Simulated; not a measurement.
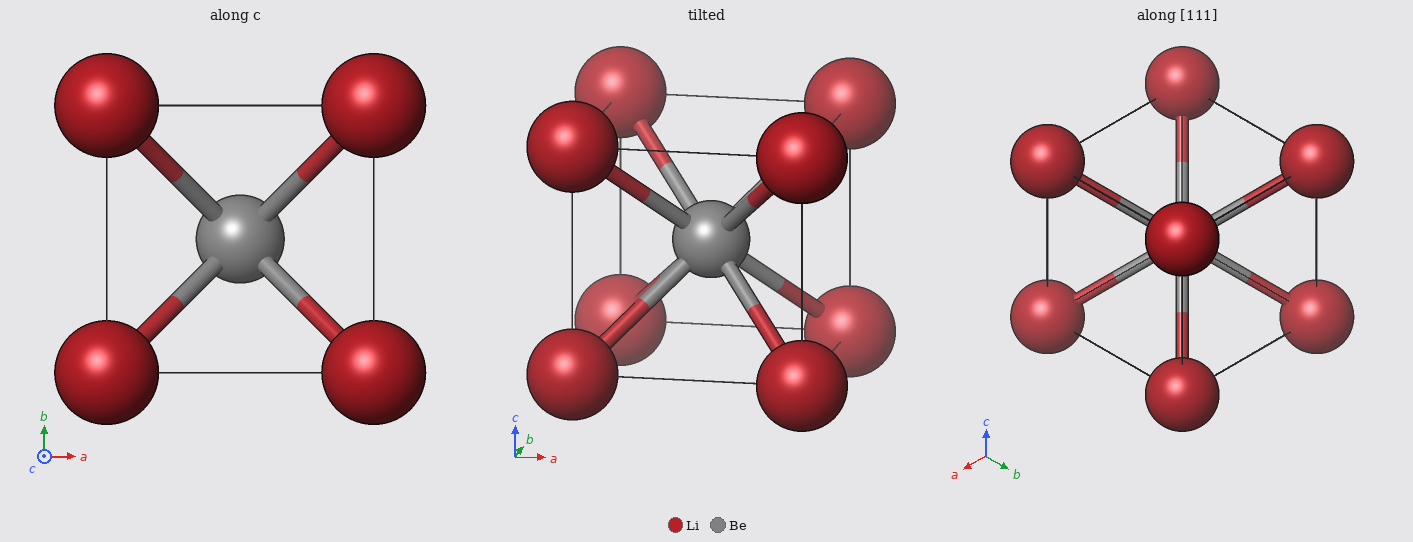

Drawn in the ball-and-stick manner and seen along the c axis, slightly off an axis and along [111]. The conventional unit cell is drawn as a box. Cell: a = 2.811 Å, b = 2.811 Å, c = 2.811 Å, α = 90.00°, β = 90.00°, γ = 90.00°.

Explain the picture.

- It has the composition LiBe.
- The atoms follow space group Pm-3m (No. 221); the Bravais lattice is primitive cubic.
- Prototype: caesium chloride (CsCl, B2) type.
- Content of the cell: 1 Li, 1 Be (Z = 1).
- Each Li has eight Be in a cubic arrangement at about 2.4 Å. Each Be atom has eight Li in a cubic arrangement at about 2.4 Å around it.
- The bonds build a three-dimensional framework.

The cell started as a structure listed in the Materials Project. Earlier steps of the study may have refined or changed the cell and positions. An electronic-structure calculation with the program was run on it.

The LDA single point behind this (2 atoms in its input) took 0.97 s of wall time on one thread (processor not recorded). Launch command: `dft run input.yaml --threads 1 --pin off --max-ram 1228MiB --backend cpu --events-out ev --progress --plain --runs-dir out`. The program was a development build.
